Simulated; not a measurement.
# Run report: Ta$_{2}$Si, single-point calculation (part 2 of 2)

The same run, continued: Ta$_{2}$Si (slab, 18 atoms in the cell); DFT PBE, scalar-relativistic, plane waves, PAW, no spin polarisation; cutoff 420 eV, 8×8×1 k-mesh, Gaussian smearing of 0.1 eV. The structure derives from a Materials Project entry. It belongs to a series of runs on one base structure; here: (1 1 0) slab cut from the bulk.

Geometry of the input (Å; fractional positions):
```
5.0629  0.0000  0.0000
-2.5117  4.3959  0.0000
0.0000  0.0000  27.3775
Ta 0.2500  0.7500  0.2739
Ta 0.5867  0.4133  0.3262
Ta 0.9133  0.0867  0.3262
Ta 0.2500  0.7500  0.3784
Si 0.2500  0.2500  0.4062
Si 0.7500  0.7500  0.4062
Ta 0.7500  0.2500  0.4339
Ta 0.0867  0.9133  0.4861
Ta 0.4133  0.5867  0.4861
Ta 0.7500  0.2500  0.5384
Si 0.7500  0.7500  0.5661
Si 0.2500  0.2500  0.5661
Ta 0.2500  0.7500  0.5938
Ta 0.5867  0.4133  0.6461
Ta 0.9133  0.0867  0.6461
Ta 0.2500  0.7500  0.6983
Si 0.2500  0.2500  0.7261
Si 0.7500  0.7500  0.7261
```

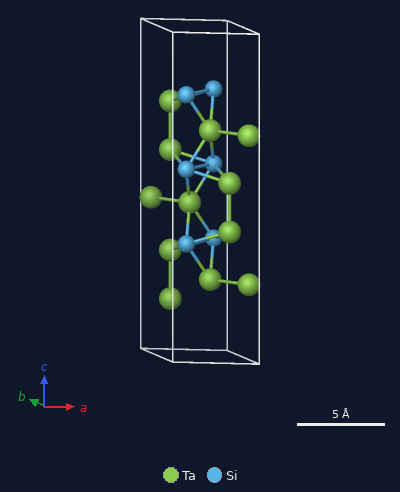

Figure 1. The input geometry (ball-and-stick view of the cell of the calculation, with the vacuum cut short, seen slightly off an axis).

**Output, continued**
```
  k-point 0: bands = ["-62.4313", "-61.8432", "-61.7867", "-61.7184", "-61.7056", "-61.6721", "-61.6571", "-61.6558", "-61.6419", "-61.6092", "-61.5704", "-61.5147", "-28.9277", "-28.8413", "-28.8332", "-28.4773", "-28.4505", "-28.4306", "-28.4299", "-28.4027", "-28.3911", "-28.3907", "-28.3832", "-28.3782", "-28.3562", "-28.3486", "-28.3434", "-28.3097", "-28.3002", "-28.2756", "-28.2644", "-28.2404", "-28.2237", "-28.2205", "-28.2004", "-28.1359", "-28.1131", "-28.0816", "-28.0278", "-28.0225", "-27.9543", "-27.9478", "-27.9277", "-27.8702", "-27.8568", "-27.8550", "-27.7953", "-27.7337", "-5.6309", "-5.0948", "-3.6891", "-1.1561", "-0.8100", "-0.7001", "0.2833", "0.3195", "0.7548", "0.8262", "1.2324", "1.9544", "2.4125", "2.4217", "2.6713", "2.7376", "2.7464", "2.8816", "3.3000", "3.3063", "3.5119", "3.5645", "3.6679", "3.7291", "3.7425", "3.7493", "3.8472", "3.8895", "4.0174", "4.1675", "4.3170", "4.5118", "4.6822", "4.9105", "5.1620", "5.2520", "5.8852", "5.9706", "6.1789", "6.2193", "6.3611", "6.3909", "6.3925", "6.4815", "6.5017", "6.6756", "6.8835", "6.9197", "6.9592", "7.0717", "7.2324", "7.4246", "7.5494", "7.7067", "8.0774", "8.0876", "8.2605", "8.3207", "8.4636", "8.5137"]
  k-point 1: bands = ["-62.4313", "-61.8414", "-61.7884", "-61.7163", "-61.7054", "-61.6711", "-61.6589", "-61.6551", "-61.6431", "-61.6100", "-61.5689", "-61.5165", "-28.9288", "-28.8437", "-28.8354", "-28.4792", "-28.4657", "-28.4485", "-28.4307", "-28.4287", "-28.4163", "-28.3868", "-28.3790", "-28.3569", "-28.3393", "-28.3327", "-28.3196", "-28.3011", "-28.2982", "-28.2754", "-28.2644", "-28.2473", "-28.2258", "-28.1974", "-28.1839", "-28.1184", "-28.1120", "-28.0884", "-28.0383", "-28.0091", "-27.9812", "-27.9520", "-27.9094", "-27.8882", "-27.8599", "-27.8541", "-27.8101", "-27.7374", "-5.5015", "-4.9817", "-3.5812", "-1.4510", "-1.3472", "-0.5757", "0.2106", "0.3625", "0.9343", "1.1932", "1.2474", "2.0386", "2.2180", "2.4643", "2.6217", "2.7272", "2.7975", "3.0196", "3.1201", "3.3257", "3.3877", "3.5028", "3.6362", "3.7174", "3.7868", "3.8429", "3.8594", "3.9728", "4.1103", "4.1611", "4.3849", "4.4918", "4.8152", "5.0564", "5.0851", "5.3212", "5.6287", "5.8993", "5.9125", "6.0542", "6.0931", "6.1700", "6.2675", "6.4182", "6.6539", "6.7028", "6.8118", "6.9245", "7.0075", "7.2151", "7.4250", "7.4600", "7.7671", "7.7765", "7.8668", "8.0649", "8.2863", "8.4086", "8.5828", "8.6901"]
  k-point 2: bands = ["-62.4313", "-61.8366", "-61.7931", "-61.7106", "-61.7048", "-61.6683", "-61.6639", "-61.6534", "-61.6464", "-61.6123", "-61.5645", "-61.5214", "-28.9321", "-28.8477", "-28.8399", "-28.4924", "-28.4856", "-28.4723", "-28.4570", "-28.4182", "-28.4072", "-28.4044", "-28.3921", "-28.3610", "-28.3424", "-28.3174", "-28.2916", "-28.2785", "-28.2732", "-28.2588", "-28.2400", "-28.2271", "-28.2159", "-28.1593", "-28.1512", "-28.1276", "-28.1148", "-28.0746", "-28.0496", "-28.0279", "-28.0080", "-27.9597", "-27.9108", "-27.8983", "-27.8707", "-27.8656", "-27.8335", "-27.7420", "-5.1276", "-4.6538", "-3.2679", "-2.1904", "-2.0688", "-0.5281", "-0.2131", "0.6045", "1.0645", "1.6198", "1.7595", "1.9106", "2.1017", "2.4337", "2.4604", "2.5934", "2.6237", "2.9134", "3.1798", "3.3939", "3.5276", "3.5823", "3.7578", "3.8331", "3.9228", "3.9322", "3.9523", "4.0538", "4.1449", "4.3537", "4.5467", "4.6788", "4.7444", "4.9885", "5.1321", "5.3285", "5.4485", "5.4706", "5.5700", "5.6971", "5.7702", "5.9410", "6.2157", "6.4312", "6.5439", "6.6951", "6.7961", "6.9401", "7.1981", "7.3176", "7.5442", "7.6091", "7.7146", "7.9243", "8.0442", "8.1051", "8.4063", "8.4554", "8.5877", "8.7629"]
  k-point 20: bands = ["-62.4312", "-61.8186", "-61.8111", "-61.7051", "-61.6901", "-61.6847", "-61.6715", "-61.6563", "-61.6422", "-61.6094", "-61.5476", "-61.5390", "-28.9363", "-28.8572", "-28.8369", "-28.5328", "-28.4984", "-28.4804", "-28.4473", "-28.4171", "-28.4094", "-28.3987", "-28.3736", "-28.3557", "-28.3397", "-28.3230", "-28.3069", "-28.2814", "-28.2804", "-28.2617", "-28.2428", "-28.2145", "-28.1936", "-28.1667", "-28.1081", "-28.1020", "-28.0680", "-28.0569", "-28.0257", "-28.0122", "-27.9828", "-27.9616", "-27.9478", "-27.9260", "-27.9012", "-27.8579", "-27.8575", "-27.8025", "-4.5563", "-4.1158", "-2.8848", "-0.9612", "-0.7067", "-0.4933", "-0.4304", "-0.1619", "0.0158", "0.2725", "0.8376", "1.3300", "1.3452", "1.8123", "2.4088", "2.4750", "2.5239", "2.8138", "2.8718", "2.9317", "3.1811", "3.4077", "3.5996", "3.6472", "3.8212", "4.1528", "4.2402", "4.4104", "4.4257", "4.4858", "4.6420", "4.6808", "4.8135", "5.1813", "5.2424", "5.2513", "5.4593", "5.5002", "5.8313", "5.8319", "6.0183", "6.1406", "6.1813", "6.1980", "6.2999", "6.3882", "6.4061", "6.5136", "6.6750", "6.9789", "7.1160", "7.4154", "7.7778", "7.8560", "7.8981", "8.0309", "8.2208", "8.3782", "8.4898", "8.7958"]
```

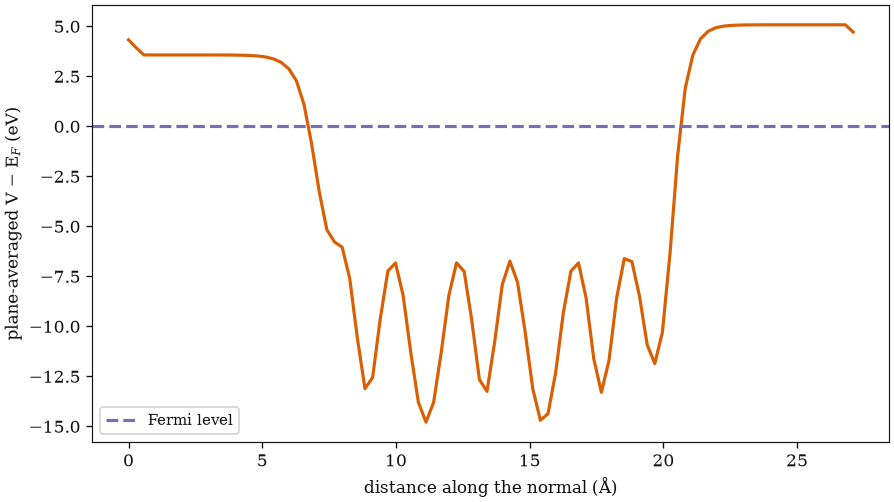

Figure 2. Plane average of the electrostatic potential energy of an electron across the cell, from the Fermi level. The vacuum level lies 5.08 eV above the Fermi level on the upper side and 3.57 eV on the lower.

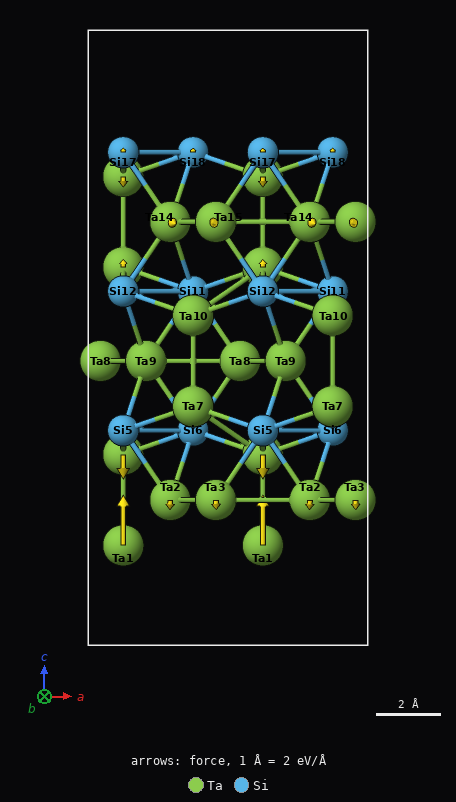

Figure 3. Forces on the atoms as yellow arrows (ball-and-stick view of the 2 × 1 repeat of the cell, with the vacuum cut short, along the b axis; atoms are numbered from 1 in the order of the input); the smallest are left out. The largest act on Ta1 (3.22 eV/Å); Ta4 (1.60 eV/Å). The geometry is not a stationary point of this energy.

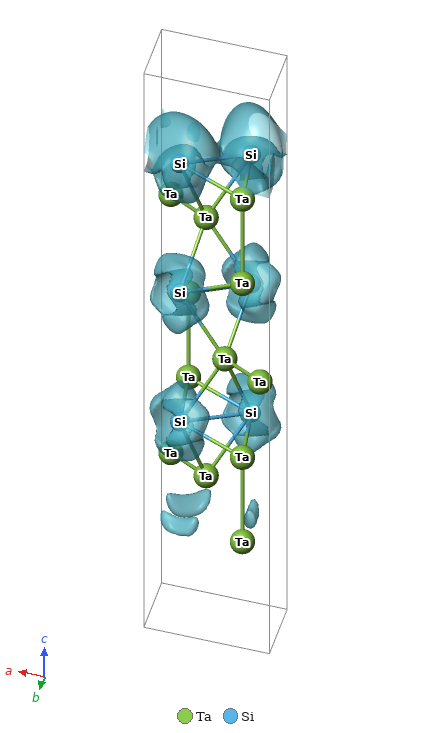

Figure 4. Isosurface of the ELF at 0.65 (cyan), seen at an oblique angle. Core shells and regions of very low density are left out. Sticks mark near contacts. Counts are for one cell; the picture repeats the cell along the surface.  Values along some short contacts: Si–Si (2.54 Å): the ELF peaks at about 0.60 between the atoms. Ta–Si (2.64 Å): the ELF is about 0.35 at the midpoint. The plotted fields are those of the smooth pseudo-waves, so they aren't physical inside the PAW spheres.

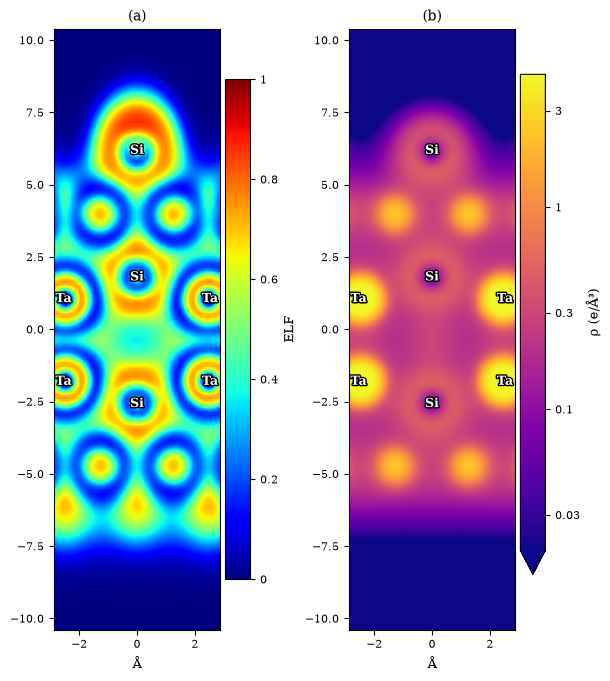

Figure 5. (a) electron localisation function; (b) valence electron density on the (010) plane of the calculation cell, a cut from vacuum to vacuum. The section cuts through Si and Ta sites. Ta–Si (2.64 Å): the density is about 0.35 e/Å³ at the midpoint; the ELF is about 0.30 at the midpoint. Ta–Ta (2.86 Å): ρ is about 0.31 e/Å³ halfway; the ELF is about 0.35 at the midpoint; no localised pair between them. The density dies away to nearly zero in the vacuum. The strong features right at Ta lie inside the PAW spheres (semicore, d or f shells) and say nothing about bonding.

**Summary**

- outcome: converged
- electrons treated: 180
- free energy: −123002.5428 eV
- work function, top face: 5.08 eV
- work function, bottom face: 3.57 eV
- Fermi energy: 6.087 eV
- gap on the k-point mesh: none (metallic)
- work function (upper face): 5.08 eV
- largest force (length of the vector): 3.220 eV/Å
- wall time: 4 min (CPU time 6.7 min)
- peak memory: 1.7 GiB

The program warns: the exchange-correlation potential is rough where the density is thin. Spin–orbit coupling is left out, which matters for Ta.

Hardware: 2 threads of Intel Xeon at 2.5 GHz (Skylake/Cascade Lake). The host was shared, and the program was a development build.
